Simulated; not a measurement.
## Geometry relaxation, with input and output: Ta4N3 (part 2 of 2)

The same run, continued: Ta4N3 (I4/mmm, 7 atoms in the cell); DFT r2SCAN, scalar-relativistic, plane waves, PAW, no spin polarisation; cutoff 500 eV, 12×12×12 k-mesh, Gaussian smearing of 0.1 eV. The structure derives from a Materials Project entry. It belongs to a series of runs on one base structure; here: volume × 1.10, shape and atoms relaxed.

Geometry of the input (Å; fractional positions):
```
-2.2602  2.2602  4.4309
2.2602  -2.2602  4.4309
2.2602  2.2602  -4.4309
Ta -0.0000  0.5000  0.5000
Ta 0.2695  0.2695  -0.0000
Ta 0.5000  0.0000  0.5000
Ta 0.7305  0.7305  0.0000
N  0.7500  0.2500  0.5000
N  0.0000  0.0000  0.0000
N  0.2500  0.7500  0.5000
```

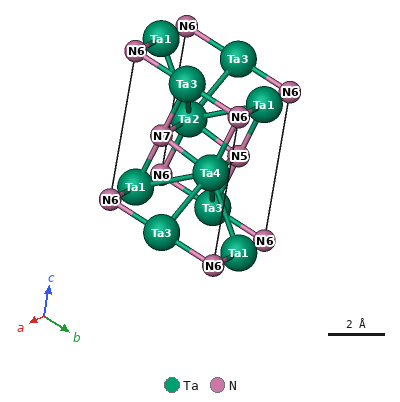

Fig. 1: The geometry at step 2 of the log (ball-and-stick view of the reduced cell, seen slightly off an axis; atoms are numbered from 1 in the order of the input).

Output, continued:
```
SCF iter   1: F=—  HF=-40938.456328 eV  |F-HF|=—  |Δ(HF+E_count)|=         —  Δρ=3.65e-4  dr2=1.14e-4  dr2_τ=1.08e-3  ethr=1.69e-7  ⟨swp⟩=2.2  Hψ=32325  notcnv=0
preconditioner: auto → Kerker (q_TF=auto, 2.595 Å⁻¹)  [metal: Δε(μ)=0.008 eV  Ē_g=8.741 eV  σ=0.100 eV  W_gap=0.04  n_scr=30 (ndim 8)  ℏωp=23.1 eV  f_vac=0.000  D(μ)=2.06/eV (n_scr^D=14)]
SCF iter   2: F=—  HF=-40938.456785 eV  |F-HF|=—  |Δ(HF+E_count)|=   4.57e-4  Δρ=2.15e-4  dr2=3.69e-5  dr2_τ=7.31e-7  ethr=1.69e-7  ⟨swp⟩=2.0  Hψ=12091  notcnv=0
SCF iter   3: F=—  HF=-40938.456780 eV  |F-HF|=—  |Δ(HF+E_count)|=   4.38e-6  Δρ=5.87e-5  dr2=4.44e-6  dr2_τ=5.05e-7  ethr=5.50e-8  ⟨swp⟩=2.0  Hψ=9189  notcnv=0
SCF iter   4: F=—  HF=-40938.456780 eV  |F-HF|=—  |Δ(HF+E_count)|=   7.18e-7  Δρ=2.85e-5  dr2=1.08e-6  dr2_τ=5.29e-8  ethr=6.63e-9  ⟨swp⟩=2.0  Hψ=9154  notcnv=0
SCF iter   5: F=—  HF=-40938.456780 eV  |F-HF|=—  |Δ(HF+E_count)|=   7.18e-8  Δρ=1.77e-5  dr2=2.72e-7  dr2_τ=1.72e-8  ethr=1.61e-9  ⟨swp⟩=2.1  Hψ=8286  notcnv=0
SCF iter   6: F=-40938.456780 eV  HF=-40938.456780 eV  |F-HF|=4.22e-10  |Δ(HF+E_count)|=   2.00e-9  Δρ=2.46e-6  dr2=5.51e-9  dr2_τ=3.22e-10  ethr=1.52e-10  ⟨swp⟩=10.3  Hψ=45428  notcnv=0
SCF 3 converged in 6 iterations: F = -40938.456780 eV  dr2 = 5.51e-9
relax step   3: F+E_penalty+E_count = -40938.45677969 eV  Δ(F+E_penalty+E_count) = -1.031e-4 eV  max|allowed force component| = 2.254e-4 eV/Å  Δτ_max = 0.0026 Å  P = -25.289 GPa  Ω = 90.537 Å³  energy of the carried Pulay correction = +1.478e-15 eV  fix = [volume]  reactions: volume -25.289 GPa  (6 SCF iters, dr2 threshold 1.02e-7 eV, accepted)
Initial wavefunctions: pseudopotential atomic-orbital guess (no wavefunctions were taken with the density)
iter 1 solved again at ethr=2.00e-8 eV; its pass at ethr=3.10e-3 eV (dr2=1.34e-5 eV) is discarded
SCF iter   1: F=—  HF=-40938.456779 eV  |F-HF|=—  |Δ(HF+E_count)|=         —  Δρ=1.44e-5  dr2=9.52e-9  dr2_τ=4.74e-9  ethr=2.00e-8  ⟨swp⟩=4.1  Hψ=47923  notcnv=0
preconditioner: auto → Kerker (q_TF=auto, 2.595 Å⁻¹)  [metal: Δε(μ)=0.009 eV  Ē_g=8.741 eV  σ=0.100 eV  W_gap=0.05  n_scr=30 (ndim 8)  ℏωp=23.1 eV  f_vac=0.000  D(μ)=2.06/eV (n_scr^D=14)]
SCF iter   2: F=—  HF=-40938.456779 eV  |F-HF|=—  |Δ(HF+E_count)|=   5.18e-7  Δρ=7.35e-6  dr2=3.56e-9  dr2_τ=1.35e-8  ethr=1.42e-11  ⟨swp⟩=3.4  Hψ=13906  notcnv=0
SCF iter   3: F=—  HF=-40938.456780 eV  |F-HF|=—  |Δ(HF+E_count)|=   2.79e-7  Δρ=9.13e-7  dr2=6.97e-10  dr2_τ=1.35e-10  ethr=5.31e-12  ⟨swp⟩=2.0  Hψ=9497  notcnv=0
SCF iter   4: F=-40938.456780 eV  HF=-40938.456780 eV  |F-HF|=2.08e-9  |Δ(HF+E_count)|=   1.68e-9  Δρ=6.74e-7  dr2=9.32e-11  dr2_τ=1.04e-10  ethr=1.00e-12  ⟨swp⟩=9.2  Hψ=35473  notcnv=0
SCF 4 converged in 4 iterations: F = -40938.456780 eV  dr2 = 9.32e-11
relax step   4: F+E_penalty+E_count = -40938.45677968 eV  Δ(F+E_penalty+E_count) = +1.238e-8 eV  max|allowed force component| = 2.613e-4 eV/Å  Δτ_max = 0.0000 Å  P = -25.289 GPa  Ω = 90.537 Å³  fix = [volume]  reactions: volume -25.289 GPa  stress off target by 1.44e-3 GPa on what of the cell is left free  SCF on the basis re-selected at this cell (its energy is not comparable with the rows above)  (4 SCF iters)
basis re-selected at this cell: Δ(F+E_penalty+E_count) = +1.238e-8 eV, ΔP = -0.000 GPa vs the last step (what re-selecting the basis moved, of the pressure what is left beyond the Pulay correction that the steps carried, after the strain that the cell walked since its last selection, with what the two solves' SCF thresholds leave and, on support functions, any second-order correction that the steps lacked; it is no measure of the basis error at this ecutwfc). This SCF's stress stands 1.44e-3 GPa from its target on what of the cell is left free (relax.cell.stress_tol is 1.00e-1 GPa) and its largest allowed force component is 2.61e-4 eV/Å (relax.f_tol is 1.00e-2 eV/Å): within both
SCF converged after 4 iterations
Free energy (F): -40938.456780 eV
Harris-Foulkes:  -40938.456780 eV  (|F-HF|=2.08e-9)
Internal energy: -40938.446489 eV  (E = F + TS)
E sigma→0 (E₀):  -40938.451634 eV
Entropy (-TS):   -0.010291 eV (-1.470 meV/atom)
Fermi energy:    18.488903 eV
--- Per-component energies (eV) ---
  E_band       = -444.298675
  E_kinetic    = 1850.076064
  E_local      = -2611.833203  (includes V_loc(G=0)·N_el)
  E_nonlocal   = 188.709832
  E_hartree    = 872.848720
  E_xc         = -994.539680
  E_vxc        = -1137.807163  (∫ρ·V_xc dr)
  E_paw        = -34075.924327  (= ΣΔE_a)
  E_vpaw       = -537.733554  (= ΣTr[D̂ρ^β])
  E_aug_tail   = 0.000365  (compensation charges beyond the density's cutoff)
  E_vtau       = 58.591601  (kinetic-family band-sum trace: ∫τ·v_τ [+ j·A + Jᵃ·Aᵃ] dr)
  E_ewald      = -6164.670446
  E_core_change = -3.113815  (= ΣΔE_core)
  E_smearing   = -0.010291  (= −TS)
  E_closure    = -0.000000  (closes the sum)
  Σ components = -40938.456780   (vs F -40938.456780, Δ=0.00e0)
--- Forces (eV/Å), atoms counted from 1 ---
  atom   1  Ta     0.00000000     0.00000000    -0.00000000
  atom   2  Ta     0.00000000    -0.00000000    -0.00026132
  atom   3  Ta     0.00000000     0.00000000    -0.00000000
  atom   4  Ta    -0.00000000    -0.00000000     0.00026132
  atom   5  N      0.00000000     0.00000000     0.00000000
  atom   6  N     -0.00000000     0.00000000     0.00000000
  atom   7  N      0.00000000     0.00000000     0.00000000
  max |Σ_I F_I| component: 6.94e-18 eV/Å
--- Stress (GPa, compression-positive) ---
      -25.290164       0.000000       0.000000
        0.000000     -25.290164       0.000000
       -0.000000       0.000000     -25.287998
  P = ⅓ Tr σ = -25.2894 GPa (-252.894 kbar)
--- Band table (eV; the first three rows and the last of 163) ---
  k-point 0: bands = ["-52.4825", "-52.4552", "-52.0866", "-52.0635", "-18.5309", "-18.5309", "-18.4327", "-18.3113", "-18.3113", "-18.1634", "-18.1634", "-18.1504", "-18.0615", "-17.8428", "-17.5311", "-17.5311", "0.0262", "1.3727", "1.4470", "11.5787", "12.1085", "12.1426", "12.1426", "13.2866", "13.2866", "13.3070", "14.3113", "14.4575", "14.7440", "14.7440", "17.3297", "17.3297", "17.8370", "17.8370", "17.8725", "19.4839", "19.4839", "19.5212", "19.9516", "21.5454", "21.5713"]
  k-point 1: bands = ["-52.4815", "-52.4560", "-52.0860", "-52.0643", "-18.5495", "-18.5178", "-18.4156", "-18.3338", "-18.3064", "-18.2126", "-18.1481", "-18.1147", "-18.0487", "-17.8507", "-17.5443", "-17.5268", "0.1117", "1.4321", "1.4943", "11.4292", "11.7767", "12.1189", "12.1952", "13.0158", "13.2059", "13.3198", "14.1438", "14.4314", "14.4374", "15.0064", "17.2703", "17.4082", "17.5537", "17.7692", "18.3460", "19.4825", "19.5310", "19.8877", "20.1325", "21.3058", "21.8115"]
  k-point 2: bands = ["-52.4788", "-52.4582", "-52.0841", "-52.0667", "-18.5958", "-18.4815", "-18.3915", "-18.3674", "-18.2930", "-18.2746", "-18.1068", "-18.0970", "-18.0181", "-17.8738", "-17.5754", "-17.5141", "0.3533", "1.5965", "1.6258", "11.0592", "11.1423", "12.0467", "12.1732", "12.4163", "12.9433", "12.9675", "13.7554", "14.1462", "14.2719", "15.6437", "17.1353", "17.4908", "17.6381", "17.6468", "19.0164", "19.5407", "19.6976", "20.4822", "20.5818", "20.8618", "21.6149"]
  k-point 162: bands = ["-52.4796", "-52.4561", "-52.0888", "-52.0636", "-18.5961", "-18.5961", "-18.2793", "-18.2793", "-18.2019", "-18.1990", "-18.1197", "-18.1197", "-18.0619", "-18.0366", "-17.5386", "-17.5386", "0.8229", "0.8509", "1.1907", "10.7123", "12.4627", "12.4627", "12.6837", "13.6508", "13.8469", "13.8469", "14.2433", "14.5962", "14.5962", "14.6681", "14.6681", "15.4677", "16.0013", "18.9626", "18.9626", "20.1797", "20.7767", "20.9743", "20.9743", "21.1550", "21.4686"]
--- Relaxed structure (3 steps of the walk, 3 accepted, 1 SCFs on fresh bases) ---
  F+E_penalty+E_count = -40938.45677968 eV   max|allowed force component| = 2.613e-4 eV/Å   (the final SCF, on the basis selected at the relaxed cell)
  cell:  # Å, volume = 90.5373 Å³
    - [-2.2592624102987298, 2.2592624102987298, 4.434390749911855]
    - [2.2592624102987298, -2.2592624102987298, 4.434390749911855]
    - [2.2592624102987298, 2.2592624102987298, -4.434390749911855]
  atoms:
    - { symbol: Ta, position: [8.502782703924332e-36, 0.5, 0.5] }
    - { symbol: Ta, position: [0.27074909045137047, 0.27074909045137047, 2.910154936193679e-35] }
    - { symbol: Ta, position: [0.5, -4.652672372662755e-35, 0.5] }
    - { symbol: Ta, position: [0.7292509095486296, 0.7292509095486296, 1.8450001883057962e-35] }
    - { symbol: N, position: [0.7500000000000001, 0.24999999999999994, 0.5000000000000001] }
    - { symbol: N, position: [1.869882593444652e-35, 5.265063352337278e-35, 3.17644362316565e-35] }
    - { symbol: N, position: [0.24999999999999994, 0.7500000000000001, 0.5000000000000001] }
```

Trajectory as extended XYZ (Å, eV, eV/Å), 4 frames, from step=1 to step=4:
```
7
Lattice="-2.2602 2.2602 4.4309 2.2602 -2.2602 4.4309 2.2602 2.2602 -4.4309" Properties=species:S:1:pos:R:3:forces:R:3 step=1 energy=-40938.45607 pressure_GPa=-25.36
Ta    2.2602    0.0000    0.0000    0.0000   0.0000   0.0000
Ta    0.0000    0.0000    2.3884    0.0000   0.0000   0.0613
Ta    0.0000    2.2602    0.0000    0.0000   0.0000   0.0000
Ta    0.0000    0.0000    6.4734    0.0000   0.0000  -0.0613
N     0.0000    2.2602    2.2154    0.0000   0.0000   0.0000
N     0.0000    0.0000    0.0000    0.0000   0.0000   0.0000
N     2.2602    0.0000    2.2154    0.0000   0.0000   0.0000
7
Lattice="-2.2602 2.2602 4.4307 2.2602 -2.2602 4.4307 2.2602 2.2602 -4.4307" Properties=species:S:1:pos:R:3:forces:R:3 step=2 energy=-40938.45668 pressure_GPa=-25.31
Ta    2.2602    0.0000    0.0000    0.0000   0.0000   0.0000
Ta    0.0000    0.0000    2.3966    0.0000   0.0000   0.0124
Ta    0.0000    2.2602    0.0000    0.0000   0.0000   0.0000
Ta    0.0000    0.0000    6.4649    0.0000   0.0000  -0.0124
N     0.0000    2.2602    2.2154    0.0000   0.0000   0.0000
N     0.0000    0.0000    0.0000    0.0000   0.0000   0.0000
N     2.2602    0.0000    2.2154    0.0000   0.0000   0.0000
7
Lattice="-2.2593 2.2593 4.4344 2.2593 -2.2593 4.4344 2.2593 2.2593 -4.4344" Properties=species:S:1:pos:R:3:forces:R:3 step=3 energy=-40938.45678 pressure_GPa=-25.29
Ta    2.2593    0.0000    0.0000    0.0000   0.0000   0.0000
Ta    0.0000    0.0000    2.4012    0.0000   0.0000  -0.0002
Ta    0.0000    2.2593    0.0000    0.0000   0.0000   0.0000
Ta    0.0000    0.0000    6.4676    0.0000   0.0000   0.0002
N     0.0000    2.2593    2.2172    0.0000   0.0000   0.0000
N     0.0000    0.0000    0.0000    0.0000   0.0000   0.0000
N     2.2593    0.0000    2.2172    0.0000   0.0000   0.0000
7
Lattice="-2.2593 2.2593 4.4344 2.2593 -2.2593 4.4344 2.2593 2.2593 -4.4344" Properties=species:S:1:pos:R:3:forces:R:3 step=4 energy=-40938.45678 pressure_GPa=-25.29
Ta    2.2593    0.0000    0.0000    0.0000   0.0000   0.0000
Ta    0.0000    0.0000    2.4012    0.0000   0.0000  -0.0003
Ta    0.0000    2.2593    0.0000    0.0000   0.0000   0.0000
Ta    0.0000    0.0000    6.4676    0.0000   0.0000   0.0003
N     0.0000    2.2593    2.2172    0.0000   0.0000   0.0000
N     0.0000    0.0000    0.0000    0.0000   0.0000   0.0000
N     2.2593    0.0000    2.2172    0.0000   0.0000   0.0000
```

Results in brief:

```csv
quantity,value
outcome,converged
space group (tolerance 0.01 Å),I4/mmm (139)
electrons treated,67
free energy,−40938.4568 eV
Fermi energy,18.489 eV
gap on the k-point mesh,none (metallic)
pressure,−25.29 GPa
final volume,90.54 Å³
largest force (length of the vector) at the end,under 0.001 eV/Å
final cell,"a = 5.466 Å, b = 5.466 Å, c = 5.466 Å, α = 131.17°, β = 131.17°, γ = 71.55°"
hardware,"2 threads of Oxide Virtual Turin-like (Zen 5), 32 GiB of memory available, shared host"
wall time,2.5 min (CPU time 4.9 min)
peak memory,1.1 GiB
```

Remarks:

Spin–orbit coupling is left out, which matters for Ta. The cell holds an odd number of electrons but the run has no spin polarisation. The cell is under a tension of 25 GPa at this level, so it is not at its volume of zero pressure.
